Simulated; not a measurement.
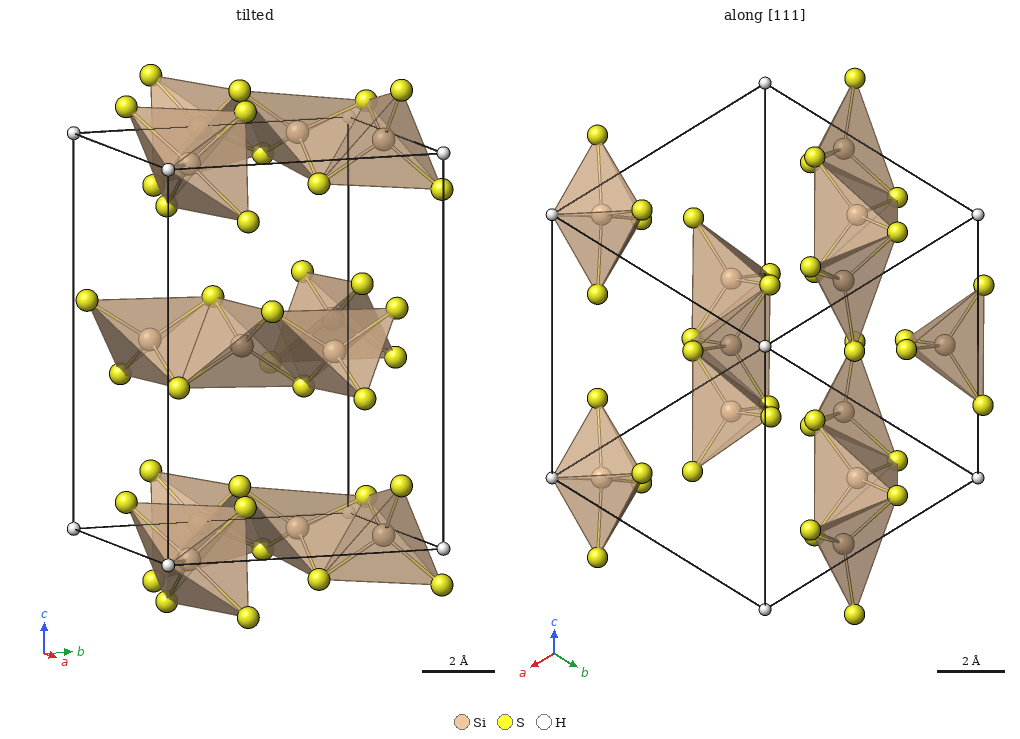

The crystal in a polyhedral representation, seen slightly off an axis and along [111]. One simulation cell is framed, with atoms on its boundary repeated. A few atoms beyond the faces are included.

Characterise what is shown.

This is Si$_{8}$HS$_{16}$. There is no symmetry operation other than the lattice translations (P1). Counting shared atoms by their share gives 8 Si, 1 H, 16 S, or 25 atoms. The neighbours of S are two Si in a bent arrangement at about 2.1 to 2.4 Å. The neighbours of H is one Si at about 1.5 Å. The bonds build Si4HS8 and SiS2 chains along [110].

The initial geometry was a structure listed in the Materials Project, repeated into a supercell with a point defect put in. Later steps of the study changed the cell or its atoms. The atoms were relaxed in a fixed cell with DFT PBE, scalar-relativistic, plane waves, PAW.

Run time: the PBE relaxation behind this (25 atoms in its input) took 4 min on 4 threads of Intel Xeon Platinum 8488C (Sapphire Rapids), with a peak memory of 1.7 GiB. The host was shared, and the program was a development build.
